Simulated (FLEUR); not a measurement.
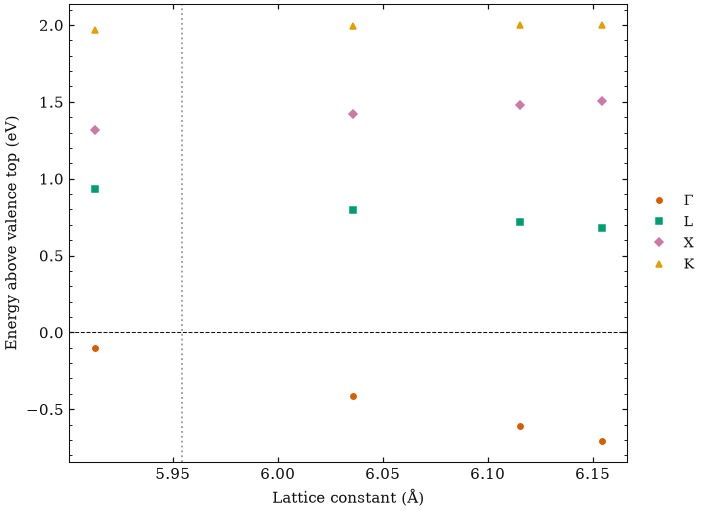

Lowest conduction level at each named k point, counted from the valence-band top at Γ. A negative value at Γ means that the s-like level, then filled, lies under the p-like triplet: the bands are inverted and there is no gap. One run is left out (dotted line).

System: zincblende InAs, space group F-43m (No. 216), 2 atoms in the primitive cell. The cell is scaled uniformly. Method: LDA, all-electron, no spin polarisation, no spin-orbit coupling, 8×8×8 k mesh, Fermi-Dirac smearing of 0.05 eV (FLEUR).

```
       cell  Γ (eV)  L (eV)  X (eV)  K (eV)
a = 5.913 Å   −0.10    0.93    1.31    1.97
a = 6.036 Å   −0.42    0.80    1.42    2.00
a = 6.115 Å   −0.61    0.72    1.48    2.00
a = 6.154 Å   −0.71    0.68    1.51    2.00
```

**Fill in the row for a = 5.954 Å.**

Fits through the other points against the logarithm of the volume give −0.21 eV at Γ, 0.89 eV at L, 1.35 eV at X and 1.98 eV at K (straight lines). The run itself gives −0.21, 0.89, 1.35 and 1.98 eV, within 0.01 eV of the estimates.

Spin-orbit coupling is left out, which matters for In and As. Measured InAs has a positive gap at its own volume; this functional understates it.

Cost: 5 timed runs behind this (LDA equation of state; inputs of 2 atoms) took 3.5 to 4.4 min of wall time each (median 4.4 min), on one thread of Intel Xeon at 2.5 GHz (Skylake/Cascade Lake). Launch command: `inpgen -f crystal.txt -profile fastHighL; fleur_MPI`. The hosts were shared, so the times are rough.
